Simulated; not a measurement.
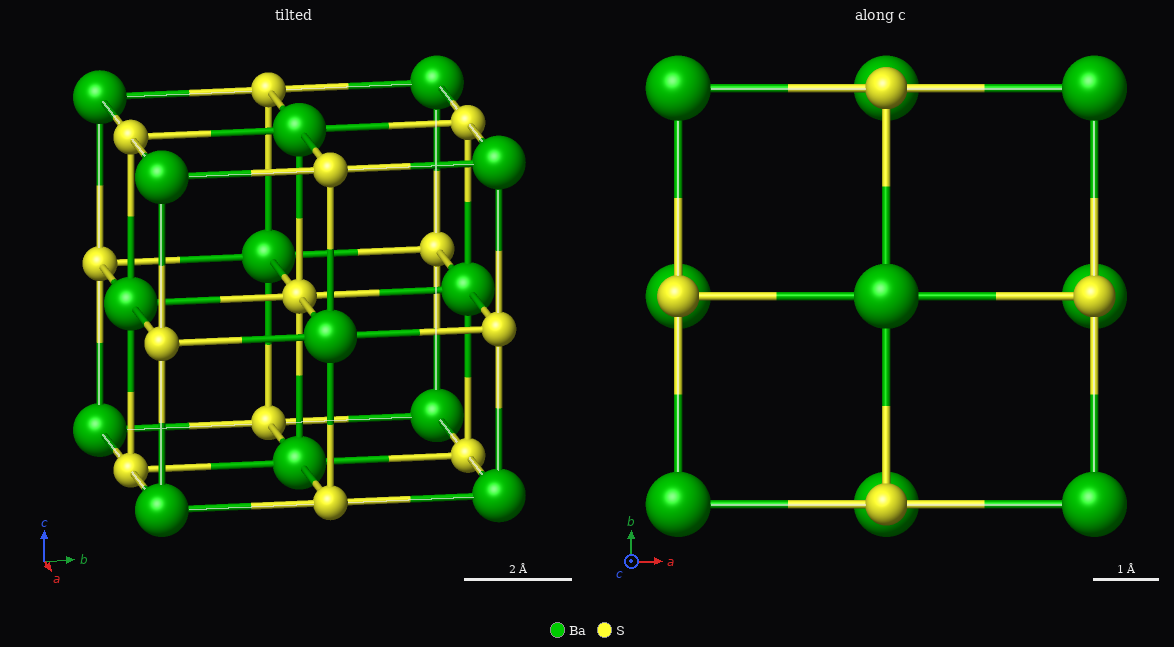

The image is a ball-and-stick drawing of a crystal, viewed slightly off an axis and along the c axis. Atoms at the boundary of the conventional unit cell (the box) are drawn once for each face, edge or corner they touch.

BaS, rock salt (NaCl type), space group Fm-3m (No. 225), a = 6.424 Å, b = 6.424 Å, c = 6.424 Å, α = 90.00°, β = 90.00°, γ = 90.00°. The structure comes from a structure as deposited in the Crystallography Open Database. Earlier steps of the study may have refined or changed the cell and positions. It went into a calculation with the program.

This one geometry was computed with an electronic-structure code (DFT, plane waves, PAW) at six levels of theory: r2SCAN, PBE, LDA, PBE0, PBE with spin-orbit coupling and HSE06. It was relaxed beforehand with r2SCAN.

> Which level gives the highest pressure at this volume, and what does that say about its equilibrium volume?

Highest: r2SCAN (0.0 GPa), PBE (0.1 GPa), PBE0 (-0.3 GPa), PBE with spin-orbit coupling (0.1 GPa) and HSE06 (-0.3 GPa), which points to the largest equilibrium volume. Lowest, with the smallest volume: LDA (-3.1 GPa). Levels within 0.5 GPa of each other can't be told apart.

> How does the band gap change with the level of theory?

LDA: a gap of 2.03 eV, indirect; PBE with spin-orbit coupling: a gap of 2.19 eV, indirect; PBE: a gap of 2.23 eV, indirect; r2SCAN: a gap of 2.58 eV, indirect; HSE06: a gap of 3.14 eV, indirect; PBE0: a gap of 3.83 eV, indirect.

> Collect the results in a table.

| level | cutoff (eV) | k-mesh of the run's cell | gap (eV) | pressure (GPa) |
| --- | --- | --- | --- | --- |
| r2SCAN | 500 | 8×8×8 | 2.58 | 0.0 |
| PBE | 420 | 8×8×8 | 2.23 | 0.1 |
| LDA | 420 | 8×8×8 | 2.03 | -3.1 |
| PBE0 | 420 | 6×6×6 | 3.83 | -0.3 |
| PBE with spin-orbit coupling | 420 | 8×8×8 | 2.19 | 0.1 |
| HSE06 | 420 | 6×6×6 | 3.14 | -0.3 |

Gaps are taken on the k-mesh, the band path or extra points of each run.

Time and hardware: 6 timed runs behind this (inputs of 2 atoms) took 2.1 s to 2.1 min of wall time each (median 8.5 s), on 2 threads (processor not recorded). Of these: LDA single point, 2.1 s; PBE band structure, 2.9 s; r2SCAN single point, 5.7 s; PBE0 single point, 2.1 min; HSE06 single point, 2.1 min. Launch command: `dft run input.yaml --threads 2 --pin off --max-ram 2211MiB --backend cpu --events-out ev --progress --plain --runs-dir out`. The times give a sense of scale, and aren't a controlled comparison. The program was a development build.
